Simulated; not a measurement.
## Run report: Al$_{8}$Sb$_{8}$H$_{5}$CN, single-point calculation (part 2 of 2)

Al$_{8}$Sb$_{8}$H$_{5}$CN (slab, 23 atoms in the cell); DFT PBE+D3(BJ), scalar-relativistic, plane waves, PAW, no spin polarisation; cutoff 420 eV, 2×3×1 k-mesh, Gaussian smearing of 0.05 eV. The structure derives from an entry of the Crystallography Open Database. It belongs to a series of runs on one base structure; here: the whole at its places in the relaxed adsorbed structure.

### Output, continued
```
  k-point 1: bands = ["-28.7464", "-28.7455", "-28.7438", "-28.7411", "-28.7394", "-28.7274", "-28.7267", "-28.7249", "-28.7217", "-28.7178", "-28.7160", "-28.7117", "-28.7085", "-28.7052", "-28.6945", "-28.6278", "-28.6272", "-28.6151", "-28.6086", "-28.5945", "-28.4818", "-28.4769", "-28.4601", "-28.4563", "-28.4330", "-28.4288", "-28.4183", "-28.4146", "-28.4095", "-28.4055", "-28.2671", "-28.2585", "-28.2226", "-28.2156", "-28.1758", "-28.1536", "-28.1352", "-28.1245", "-28.1032", "-28.0822", "-20.1312", "-14.0904", "-10.5487", "-10.0858", "-9.9545", "-9.7514", "-9.6056", "-9.5619", "-9.3534", "-9.0363", "-8.8610", "-8.7530", "-8.0223", "-6.5825", "-5.9864", "-5.6267", "-5.5706", "-5.3911", "-5.3771", "-5.0938", "-4.8747", "-3.9676", "-3.1057", "-3.0197", "-3.0048", "-2.7027", "-2.5890", "-2.3205", "-2.0584", "-2.0495", "-1.9232", "-1.9012", "-1.5869", "-1.4169", "-1.3081", "-1.1776", "-1.0258", "-0.6519", "-0.6003", "0.1212", "0.2741", "0.7720", "1.2369", "1.5325", "1.7201", "1.8178", "2.0707", "2.0803", "2.3342", "2.4976", "2.5020", "2.6750", "3.0652", "3.1776", "3.2186", "3.4007", "3.5195", "3.6236", "3.7450", "3.8663", "3.8880", "3.9610"]
  k-point 2: bands = ["-28.7466", "-28.7452", "-28.7437", "-28.7410", "-28.7396", "-28.7275", "-28.7263", "-28.7251", "-28.7217", "-28.7176", "-28.7162", "-28.7109", "-28.7093", "-28.7052", "-28.6945", "-28.6278", "-28.6272", "-28.6151", "-28.6086", "-28.5945", "-28.4812", "-28.4774", "-28.4601", "-28.4564", "-28.4328", "-28.4289", "-28.4183", "-28.4146", "-28.4094", "-28.4056", "-28.2670", "-28.2585", "-28.2226", "-28.2156", "-28.1758", "-28.1536", "-28.1352", "-28.1245", "-28.1032", "-28.0822", "-20.1320", "-14.0899", "-10.5019", "-10.4864", "-10.1266", "-9.7495", "-9.6953", "-9.1787", "-9.0770", "-8.9274", "-8.9033", "-8.8770", "-7.9940", "-6.5885", "-5.9466", "-5.6506", "-5.5908", "-5.2177", "-4.8927", "-4.3307", "-3.7613", "-3.5027", "-3.4792", "-3.2568", "-3.1026", "-2.9822", "-2.9575", "-2.8249", "-2.6842", "-2.5670", "-2.4629", "-2.0291", "-1.9525", "-1.8870", "-1.7600", "-1.4553", "-1.3805", "-0.7184", "-0.6759", "0.3378", "0.4200", "1.0146", "1.6865", "1.7657", "1.9035", "1.9824", "2.1696", "2.3329", "2.4458", "2.5281", "2.6506", "2.8797", "2.8917", "3.0084", "3.1820", "3.3320", "3.5861", "3.6504", "3.6896", "3.9215", "3.9439", "3.9538"]
  k-point 3: bands = ["-28.7463", "-28.7453", "-28.7438", "-28.7410", "-28.7396", "-28.7274", "-28.7264", "-28.7252", "-28.7217", "-28.7177", "-28.7162", "-28.7109", "-28.7093", "-28.7052", "-28.6945", "-28.6278", "-28.6273", "-28.6151", "-28.6086", "-28.5945", "-28.4812", "-28.4774", "-28.4601", "-28.4564", "-28.4328", "-28.4289", "-28.4183", "-28.4146", "-28.4094", "-28.4056", "-28.2670", "-28.2585", "-28.2226", "-28.2156", "-28.1758", "-28.1536", "-28.1352", "-28.1245", "-28.1032", "-28.0822", "-20.1312", "-14.0904", "-10.2329", "-10.2251", "-10.0688", "-9.6939", "-9.6734", "-9.5633", "-9.4005", "-9.0847", "-9.0730", "-8.7950", "-8.0038", "-6.5876", "-5.8474", "-5.4061", "-5.2787", "-5.1866", "-5.0747", "-4.6439", "-4.2251", "-4.1714", "-3.8548", "-3.1872", "-3.1848", "-3.0349", "-3.0309", "-2.5475", "-2.5061", "-2.1595", "-2.1542", "-1.9730", "-1.9344", "-1.6081", "-1.6010", "-1.2768", "-1.2611", "-0.5956", "-0.5354", "0.2786", "0.2910", "1.0558", "1.6889", "1.8043", "2.2357", "2.2738", "2.4900", "2.6313", "2.6954", "2.9633", "2.9809", "3.1899", "3.3175", "3.3978", "3.4880", "3.6716", "3.7282", "3.8160", "3.8274", "3.9946", "4.0474", "4.1894"]
```

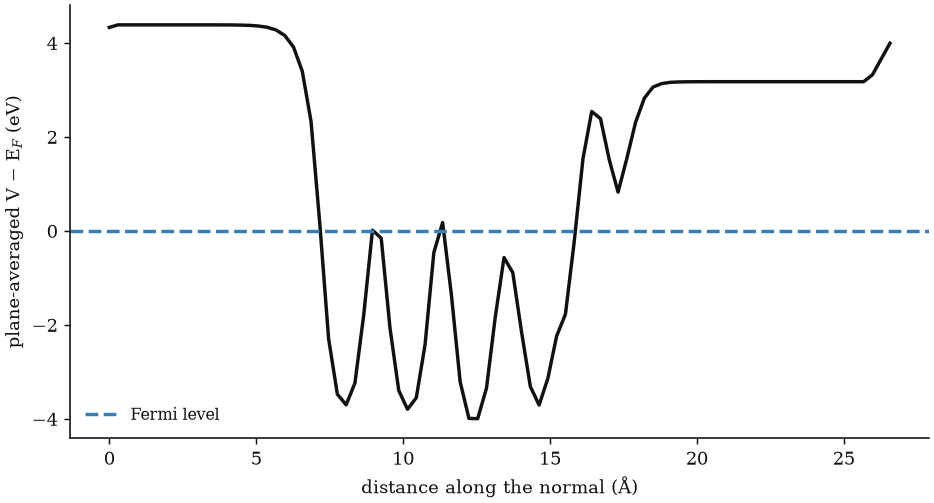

*Plane average of the electrostatic potential energy of an electron across the cell, from the Fermi level.*

The vacuum level lies 3.18 eV above the Fermi level on the upper side and 4.39 eV on the lower.

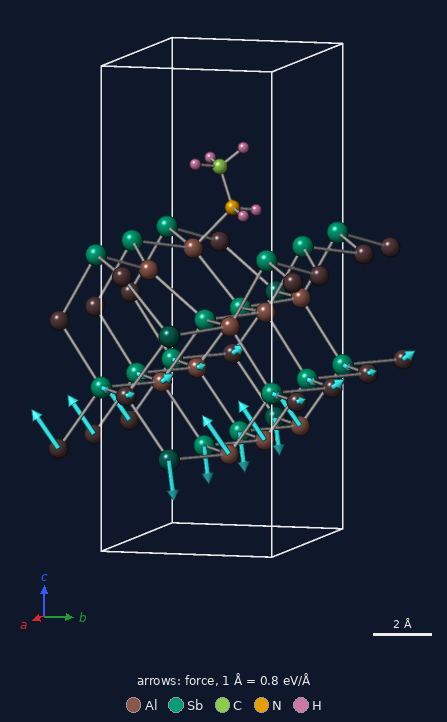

*Forces on the atoms as teal arrows (ball-and-stick view of the cell of the calculation, with the vacuum cut short, seen slightly off an axis; neighbours outside the cell are drawn fainter); the smallest are left out.*

The largest act on Al1, Al2 (1.33 eV/Å); Sb3 (1.17 eV/Å); Sb4 (1.09 eV/Å); Al5 (0.44 eV/Å). Atoms are counted from 1 in the order of the input and aren't labelled in the picture. The geometry is not a stationary point of this energy.

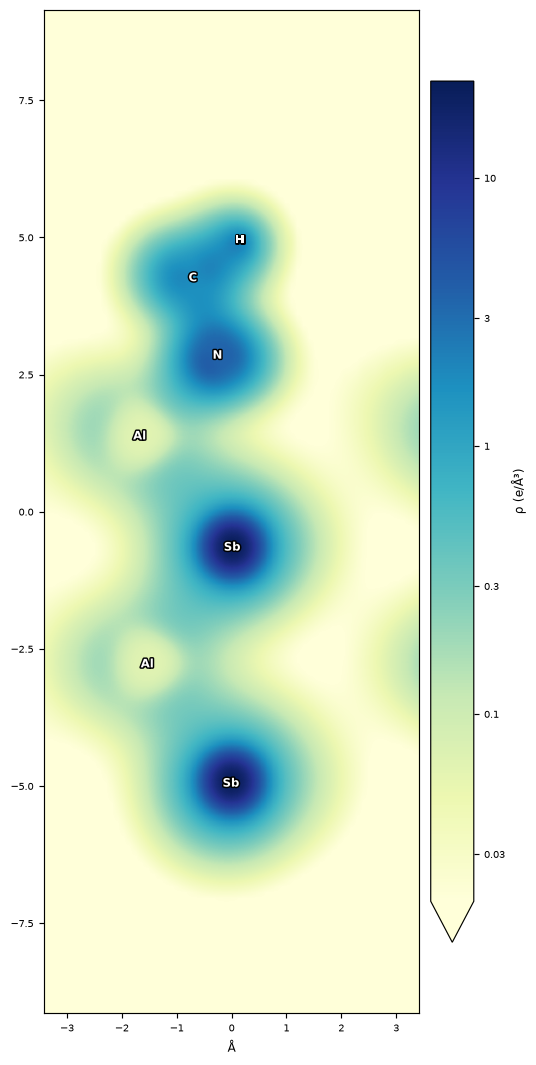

*Valence electron density on the (100) plane of the calculation cell, a cut from vacuum to vacuum.*

C–H (1.10 Å): ρ at the midpoint is about 2 e/Å³. C–N (1.48 Å): the density is about 1.8 e/Å³ at the midpoint. Al–N (2.04 Å): the density is about 0.54 e/Å³ at the midpoint. Al–Sb (2.66 Å): ρ is about 0.38 e/Å³ halfway. The density dies away to nearly zero in the vacuum. In a PAW calculation such maps are meaningful between the atoms, not at the nuclei.

This output came from the following input.

### Input
```yaml
crystal:
  lattice:
    - [8.6961437644, 0.0, 0.0]
    - [0.0, 6.149102226, 0.0]
    - [0.0, 0.0, 26.8696078233]
  atoms:
    - { symbol: Al, position: [0.5, 0.75, 0.2977341557] }
    - { symbol: Al, position: [0.0, 0.75, 0.2977341557] }
    - { symbol: Sb, position: [0.25, 0.5, 0.2977341557] }
    - { symbol: Sb, position: [0.75, 0.5, 0.2977341557] }
    - { symbol: Al, position: [0.75, 0.25, 0.3786447501] }
    - { symbol: Al, position: [0.25, 0.25, 0.3786447501] }
    - { symbol: Sb, position: [0.5, 0.0, 0.3786447501] }
    - { symbol: Sb, position: [0.0, 0.0, 0.3786447501] }
    - { symbol: Al, position: [0.0024525017, 0.756018221, 0.4635911206] }
    - { symbol: Al, position: [0.4988607085, 0.7556453512, 0.463422737] }
    - { symbol: Sb, position: [0.750639654, 0.5045334539, 0.4607045313] }
    - { symbol: Sb, position: [0.2505769372, 0.5035256294, 0.4578658955] }
    - { symbol: Al, position: [0.2510035639, 0.2274445202, 0.5332833146] }
    - { symbol: Al, position: [0.7511351482, 0.1744248683, 0.5233819418] }
    - { symbol: Sb, position: [0.0058566769, -0.0276964354, 0.5504787753] }
    - { symbol: Sb, position: [0.4961889594, -0.0277938441, 0.55025629] }
    - { symbol: C, position: [0.2548901282, 0.3857515826, 0.6403012201] }
    - { symbol: "N", position: [0.252008005, 0.4585429948, 0.5876992257] }
    - { symbol: H, position: [0.3570618986, 0.2843248763, 0.6461593983] }
    - { symbol: H, position: [0.1522519615, 0.2870344886, 0.6475127037] }
    - { symbol: H, position: [0.2575273651, 0.5248205369, 0.6658919448] }
    - { symbol: H, position: [0.3445828457, 0.5600100451, 0.5808574336] }
    - { symbol: H, position: [0.1576941972, 0.5577162869, 0.5817141501] }
basis:
  ecutwfc: 420
kpoints:
  mp_grid: { grid: [2, 3, 1] }
hamiltonian:
  xc: pbe
  dispersion: d3bj
scf:
  occupations: { method: gaussian, width: 0.05 }
output:
  forces: true
  eigenvalues: true
  write_density: true
  volumetric_format: npy
efield:
  axis: 3
  dipole_correction: true
  ramp_width: 0.04
```

Command:
```bash
dft run input.yaml --threads 4 --pin off --max-ram 10240MiB --backend cpu --events-out ev --progress --plain --runs-dir out
```

### Results in brief

```tsv
quantity	value
outcome	converged
electrons treated	158
free energy	−56894.3824 eV
vacuum level above the Fermi level, top face	3.18 eV
vacuum level above the Fermi level, bottom face	4.39 eV
Fermi energy	−0.208 eV
gap on the k-point mesh	0.65 eV
work function (upper face)	3.18 eV
largest force (length of the vector)	1.333 eV/Å
hardware	4 threads of Arm Neoverse V2, 24 GiB of memory available, shared host
wall time	30 s (CPU time 91 s)
peak memory	2.5 GiB
```
